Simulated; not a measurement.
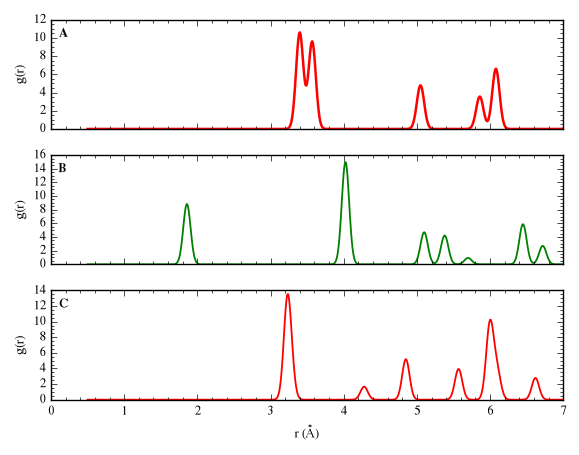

Calculated partial radial distribution functions of CaGaN, each distance broadened by a Gaussian of σ = 0.05 Å. Basis of the simulation: a calculation's input that goes back to an entry of the Crystallography Open Database (an earlier step may have relaxed or displaced it).

```cif
data_structure
_symmetry_space_group_name_H-M 'P4/nmm:1'
_symmetry_Int_Tables_number 129
_cell_length_a 3.5700
_cell_length_b 3.5700
_cell_length_c 7.5580
_cell_angle_alpha 90.000
_cell_angle_beta 90.000
_cell_angle_gamma 90.000
_cell_volume 96.33
loop_
_atom_site_label
_atom_site_type_symbol
_atom_site_symmetry_multiplicity
_atom_site_Wyckoff_symbol
_atom_site_fract_x
_atom_site_fract_y
_atom_site_fract_z
_atom_site_occupancy
Ca1 Ca 2 c 0.00000 0.50000 0.65030 1
Ga1 Ga 2 c 0.00000 0.50000 0.08390 1
N1 N 2 c 0.00000 0.50000 0.33000 1
```

> Assign each lettered curve to its atom pair.

panel A is Ca–Ca (first distance 3.40 Å); panel B is Ga–N (first distance 1.86 Å); panel C is Ca–Ga (first distance 3.23 Å).

> Give the first two coordination shells of each pair (distances closer than 0.12 Å counted as one shell; neighbours averaged over all atoms of the first element).

| pair | first shell (Å) | neighbours in it | second shell (Å) | neighbours in the second |
| --- | --- | --- | --- | --- |
| Ca–Ca | 3.40 | 4 Ca per Ca | 3.57 | 4 |
| Ga–N | 1.86 | 1 N per Ga | 4.02–4.03 | 8 |
| Ca–Ga | 3.23–3.28 | 5 Ga per Ca | 4.28 | 1 |

The run behind this (6 atoms in its input) took 2.1 min on 2 threads (processor not recorded). The program was a development build.
